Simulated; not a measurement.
Given this structure:

```
Sc O Cu
1.0
     3.20610    0.00000    0.00000
    -1.60305    2.77656    0.00000
     0.00000    0.00000   17.03903
Sc O Cu
3 6 3
Direct
  0.66667 0.33333 0.83333
  0.33333 0.66667 0.16667
  0.00000 0.00000 0.50000
  0.33333 0.66667 0.77187
  0.00000 0.00000 0.89480
  0.00000 0.00000 0.10520
  0.66667 0.33333 0.22813
  0.66667 0.33333 0.43853
  0.33333 0.66667 0.56147
  0.00000 0.00000 0.00000
  0.66667 0.33333 0.33333
  0.33333 0.66667 0.66667
```

> Work out the structure from the coordinates.

The stoichiometry is ScCuO$_{2}$. Its lattice is rhombohedral (trigonal R), its space group R-3m (No. 166). The structure is of the kind named delafossite (3R) type. Content of the cell: 3 Sc, 3 Cu, 6 O (Z = 3). Sc is coordinated by six O in a distorted octahedral arrangement at 2.13 Å. Each O is bonded to three Sc and one Cu in a distorted tetrahedral arrangement (2.13 Å to Sc, 1.79 Å to Cu). Each Cu is bonded to two O in a linear arrangement at 1.79 Å. The bonds build a three-dimensional framework.

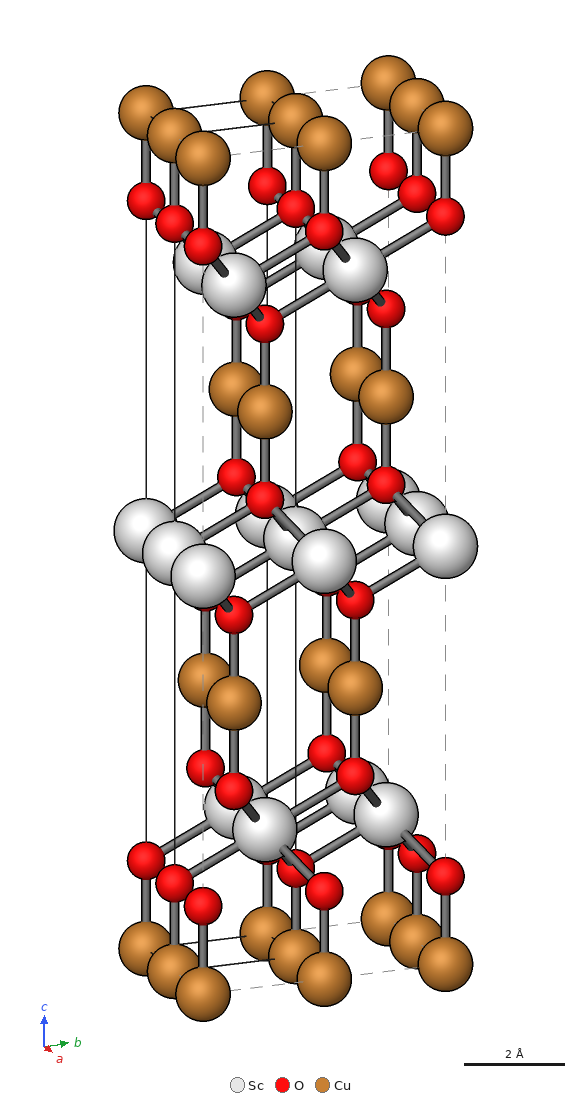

Ball-and-stick drawing of the structure, looking slightly off an axis. Solid lines give the conventional unit cell, repeated here 2×2×1 times.

The structure is a structure as deposited in the Crystallography Open Database, scaled to 99.1 % of the listed volume; no relaxation was done. It went into a calculation with the program.

At this level of theory the cell isn't at rest (force components up to 1.2 eV/Å), so its distances can differ from those at equilibrium, the more so the softer the solid.

Time and hardware: the run behind this (8 atoms in its input) took 80 s of wall time on one thread (processor not recorded). The program was a development build.
